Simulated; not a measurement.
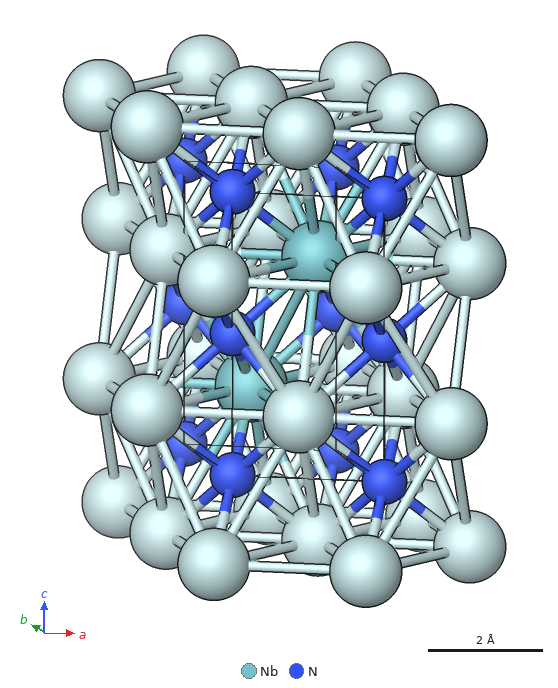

Ball-and-stick drawing of the structure, looking from a general direction. The lines enclose the simulation cell; boundary atoms appear with their images. Outside the box, the atoms bonded to those within are drawn, in fainter colours.

Input deck:
```yaml
crystal:
  lattice:
    - [2.7296410465, 0.0, 0.0]
    - [-1.3648205233, 2.3639384895, 0.0]
    - [0.0, 0.0, 5.09496]
  atoms:
    - { symbol: Nb, position: [0.3333333333, 0.6666666667, 0.25] }
    - { symbol: Nb, position: [0.6666666667, 0.3333333333, 0.75] }
    - { symbol: "N", position: [0.0, 0.0, 0.0] }
    - { symbol: "N", position: [0.0, 0.0, 0.5] }
basis:
  ecutwfc: 420
kpoints:
  mp_grid: { grid: [18, 18, 10] }
hamiltonian:
  xc: pbe
scf:
  occupations: { method: gaussian, width: 0.15 }
output:
  forces: true
  stress: true
  eigenvalues: true
```

Setup: DFT PBE, scalar-relativistic, plane waves, PAW; a 420 eV plane-wave basis, an 18×18×10 mesh of k-points, Gaussian smearing of 0.15 eV, no spin polarisation.

> Predict the gap.

No gap: in this calculation bands cross the Fermi level.

> What is the pressure at this volume?

The computed pressure is 148.8 GPa (compressed: it would expand).

The structure comes from a structure as deposited in the Crystallography Open Database. The cell was then strained or its atoms displaced on purpose. It was run through an electronic-structure code as a DFT input.

At this level of theory the cell isn't at rest (compressed, at 149 GPa), so its distances can differ from those at equilibrium, the more so the softer the solid.

The PBE single point behind this (4 atoms in its input) needed 2.2 s (wall time) on one thread (processor not recorded). The program was a development build.
